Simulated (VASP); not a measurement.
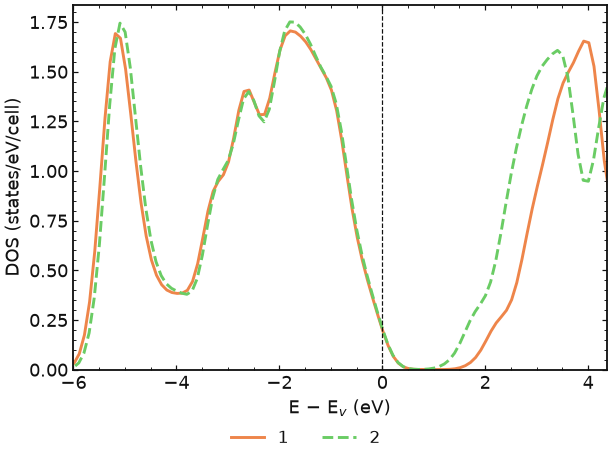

Total densities of states of zincblende AlAs, space group F-43m (No. 216), 2 atoms in the primitive cell (cubic a = 5.682 Å), by two methods on the same cell. The DOS curves are built from the levels of the k mesh with Gaussians 0.55 eV wide, which also blur the band edges; ripples of that width can come from the mesh. Each is counted from its own valence-band top.

> Which curve is which? The methods: LDA, r2SCAN.

1 is r2SCAN; 2 is LDA. r2SCAN gives a gap of 1.81 eV and LDA gives a gap of 1.36 eV.

Settings. r2SCAN: VASP PAW PBE potentials, release 64 (Al, As), no spin polarisation, no spin-orbit coupling, 8×8×8 k mesh, 520 eV cutoff, Gaussian smearing of 0.03 eV (VASP). LDA: VASP PAW LDA potentials, release 64 (Al, As), no spin polarisation, no spin-orbit coupling, 8×8×8 k mesh, 520 eV cutoff, Gaussian smearing of 0.03 eV (VASP 6.6.1).

Gaps are the smallest over all k points computed. Spin-orbit coupling is left out, which matters for As. LDA, GGA and most meta-GGA functionals understate gaps. The cell was derived from a database entry in an earlier step, so it needn't be the measured one. r2SCAN: the PAW data sets were made with another functional.

Wall-clock times with 2 atoms in the input: LDA band structure, 43 s; r2SCAN band structure, 3 min. They ran on one MPI rank of Intel Xeon 6975P-C (Granite Rapids). Launch command: `mpirun -np 1 vasp_std > vasp.out`. This isn't a like-for-like benchmark. The hosts were shared, so the times are rough.
